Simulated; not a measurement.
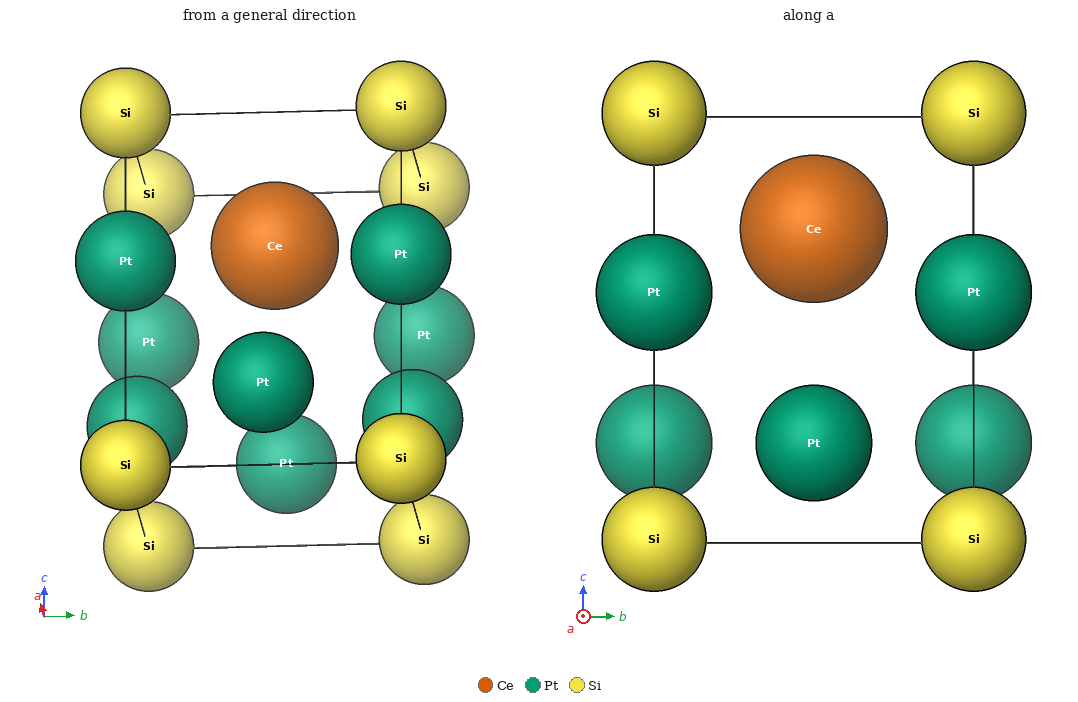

A spheres-only rendering, viewed from a general direction and along the a axis. Lines trace the edges of the conventional unit cell.

Cell dimensions are a = 4.14 Å, b = 4.14 Å, c = 5.52 Å, α = 90.00°, β = 90.00°, γ = 90.00°.

### Which compound is drawn?

CeSiPt$_{3}$. The cell holds 1 Ce, 1 Si, 3 Pt, counting shared atoms by their share.

### Give the space group.

P4mm (No. 99), with Ce on 1b, Pt on 2c, Pt on 1a and Si on 1a.

The structure was taken from a structure listed in the Materials Project. Earlier steps of the study, as a rule a relaxation of our own, may have changed the cell and positions, so they can lie some per cent off the listed ones. A calculation with the program used it as input.

The PBE+U single point behind this (5 atoms in its input) took 6 s of wall time on 4 threads of Arm Neoverse V2, with a peak memory of 0.54 GiB. The host was shared, and the program was a development build.
